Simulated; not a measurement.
# Calculations on Zr₈O₁₅ and related structures

### Relaxation

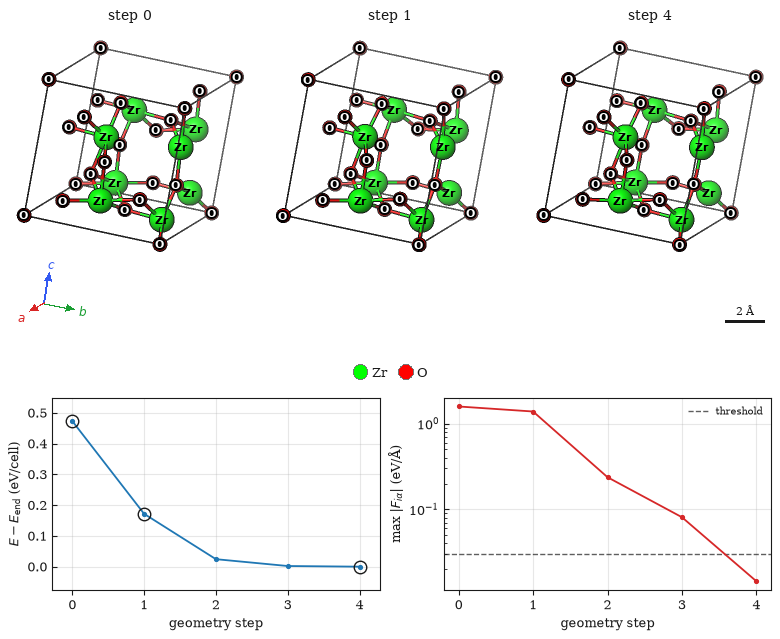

Frames of a relaxation of a defect cell of composition Zr₈O₁₅ (cell charge +1), marked on the history of the run. Style: ball-and-stick. Shown: the cell of the calculation, reduced to other axes (origin shifted), slightly off an axis. Lengths and directions refer to the drawn axes.

Computed with an electronic-structure code, DFT, PBE, plane-wave PAW, default files, scalar-relativistic. (plane-wave cutoff 420 eV; k-point mesh 3 × 3 × 3; occupations fermi dirac; smearing width 0.01 eV; collinear spin; atoms relaxed in a fixed cell; force threshold 0.03 eV/Å; at most 40 steps)

### Describe the path.

Over 4 geometry steps the energy falls by 0.473 eV per cell of the calculation. The largest force component goes from 1.6 to 0.014 eV/Å. The atom that moves furthest is an O atom (0.18 Å along [−1 2 2]). Largest moves by element: O 0.18 Å, Zr 0.08 Å. The lattice vectors keep their values. Among the contacts that change: Zr–Zr 3.446 → 3.561 Å, O–Zr 2.267 → 2.166 Å, Zr–Zr 3.456 → 3.362 Å, Zr–Zr 3.346 → 3.437 Å. Among the angles between lasting bonds that change: Zr–O–Zr 101.8° → 112.3°, O–Zr–O 144.7° → 136.7°, Zr–O–Zr 132.8° → 125.2°. From step 0 to 1: Zr and O atoms move most (0.15 Å), energy −0.301 eV per cell of the calculation. From step 1 to 4: a Zr atom moves most (0.07 Å), energy −0.172 eV per cell of the calculation.

```csv
step,"E − E(0), meV/atom","largest force component, eV/Å"
0,0.00,1.5846
1,-13.11,1.3843
2,-19.52,0.2368
3,-20.49,0.0808
4,-20.58,0.0145
```

Limits of the set-up: the periodic images lie only 6.8 Å apart, so the values are limited by the cell's size; the cell is charged, on a uniform background, and energies carry no finite-size correction.

### Relaxation

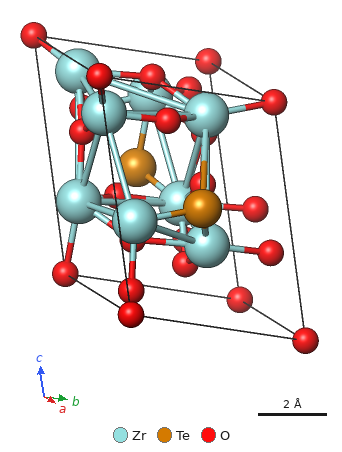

This is the input geometry for a relaxation of a defect cell of composition Zr$_{8}$TeO$_{15}$. A ball-and-stick model of the cell of the calculation, reduced to other axes (origin shifted), seen slightly off an axis. Lengths and directions refer to the drawn axes.

The calculation used DFT, PBE, plane-wave PAW, default files, scalar-relativistic.

Input
```yaml
crystal:
  lattice:
    - [-0.8477618041, 5.2023, 5.2551587544]
    - [4.3009381959, 0.0, 5.2551587544]
    - [5.1487, 5.2023, 0.0]
  atoms:
    - { symbol: Zr, position: [0.98625, 0.22275, 0.05345] }
    - { symbol: Zr, position: [0.48625, 0.72275, 0.55345] }
    - { symbol: Zr, position: [0.05345, 0.23755, 0.48625] }
    - { symbol: Zr, position: [0.55345, 0.73755, 0.98625] }
    - { symbol: Zr, position: [0.51375, 0.27725, 0.44655] }
    - { symbol: Zr, position: [0.01375, 0.77725, 0.94655] }
    - { symbol: Zr, position: [0.44655, 0.26245, 0.01375] }
    - { symbol: Zr, position: [0.94655, 0.76245, 0.51375] }
    - { symbol: Te, position: [0.39305, 0.08615, 0.36285] }
    - { symbol: O, position: [0.89305, 0.58615, 0.86285] }
    - { symbol: O, position: [0.86285, 0.15795, 0.39305] }
    - { symbol: O, position: [0.36285, 0.65795, 0.89305] }
    - { symbol: O, position: [0.10695, 0.41385, 0.13715] }
    - { symbol: O, position: [0.60695, 0.91385, 0.63715] }
    - { symbol: O, position: [0.63715, 0.34205, 0.10695] }
    - { symbol: O, position: [0.13715, 0.84205, 0.60695] }
    - { symbol: O, position: [0.3042, 0.0421, 0.0273] }
    - { symbol: O, position: [0.8042, 0.5421, 0.5273] }
    - { symbol: O, position: [0.0273, 0.1264, 0.8042] }
    - { symbol: O, position: [0.5273, 0.6264, 0.3042] }
    - { symbol: O, position: [0.1958, 0.4579, 0.4727] }
    - { symbol: O, position: [0.6958, 0.9579, 0.9727] }
    - { symbol: O, position: [0.4727, 0.3736, 0.6958] }
    - { symbol: O, position: [0.9727, 0.8736, 0.1958] }
kpoints:
  mp_grid: { grid: [3, 3, 3] }
scf:
  occupations: { method: fermi_dirac, width: 0.01 }
hamiltonian:
  xc: pbe
  pseudopotentials: { kind: paw }
output:
  forces: true
  stress: true
  populations: true
  efg:
    quadrupole_moments_barn: { Zr: -0.176, O: -0.02558 }
    contact_densities: true
relax:
  f_tol: 0.03
  max_steps: 40
```

Command:
```bash
dft run input.yaml --threads 1 --pin off --max-ram 3072MiB --backend cpu --events-out ev --progress --plain --runs-dir out
```

> Where does the relaxation end?

The atom that moves furthest is Te9 (0.73 Å along [1 3 1]). By element the largest moves are Te 0.73 Å, Zr 0.51 Å, O 0.48 Å. The cell stays as it was. Among the contacts that change: Zr6–Te9 4.450 → 3.649 Å, Zr3–Te9 2.173 → 2.854 Å, Zr2–Zr7 3.446 → 2.794 Å, Te9–O13 2.716 → 3.300 Å. New near contacts form: Zr2–Zr7 (3.45 → 2.79 Å). Bond angles that change, for instance: Zr3–Te9–Zr7 104.0° → 80.9°, Zr2–O23–Zr7 109.8° → 87.8°, Zr2–Te9–Zr7 132.8° → 154.5°. Over 9 accepted moves (10 points after the start) the energy falls by 8.678 eV per cell of the calculation. Largest force component: 13 eV/Å at the start, 0.019 eV/Å at the end. 1 step only repeated the SCF at the same geometry.

After the run, drawn alike:

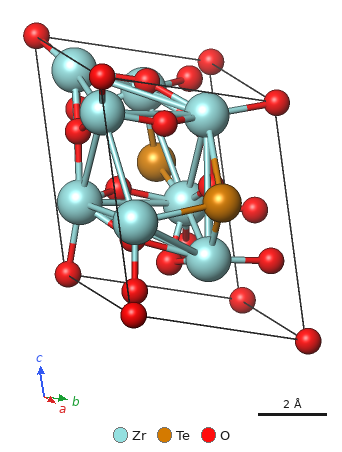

Limits of the set-up: the periodic images lie only 6.8 Å apart, so the values are limited by the cell's size.

### Defect

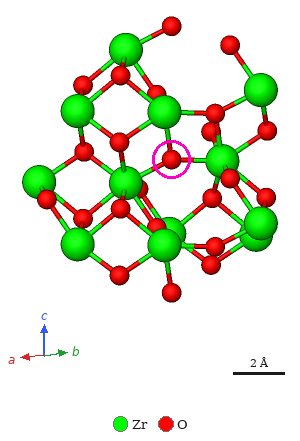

Perfect ZrO2. The picture is a ball-and-stick view of the atoms within 5.4 Å of one point, in a slice 5.0 Å thick across the line of sight, seen along [110].

Computed with DFT, PBE, plane-wave PAW, default files, scalar-relativistic. Settings: plane-wave cutoff 420 eV; k-point mesh 3 × 3 × 3; occupations fermi dirac; smearing width 0.01 eV; collinear spin. A uniform background neutralises the charged cell. The axes drawn are those of the host's conventional cell.

An oxygen atom is taken out (a vacancy) at the ringed place, in charge state +1. The supercell has 24 sites, and the atoms are relaxed at the host's cell.

Q: Predict the relaxed surroundings of the defect.

A: Around the empty O site the host had 3 Zr at 2.05 to 2.16 Å; after relaxation the nearest atoms are 3 Zr at 2.09 to 2.24 Å, 1 O at 2.37 Å. Of the host's atoms, an oxygen atom moves furthest from its site, by 0.18 Å. The cell's net moment is 1.00 μB. Relaxing the atoms from the host's sites lowers the energy by 0.47 eV.

The relaxed defect, seen from the same direction:

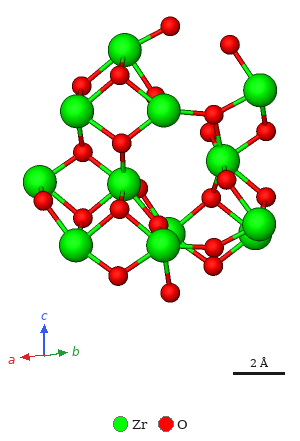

Limits of the set-up: the periodic images lie only 6.8 Å apart, so the values are limited by the cell's size; the cell is charged, on a uniform background, and energies carry no finite-size correction.

Of two timed runs behind this (inputs of 23 to 24 atoms), the shorter took 11 min of wall time and the longer 14 min, on one thread of Arm Neoverse V1. The machines were shared, so the times are rough. The program was a development build.
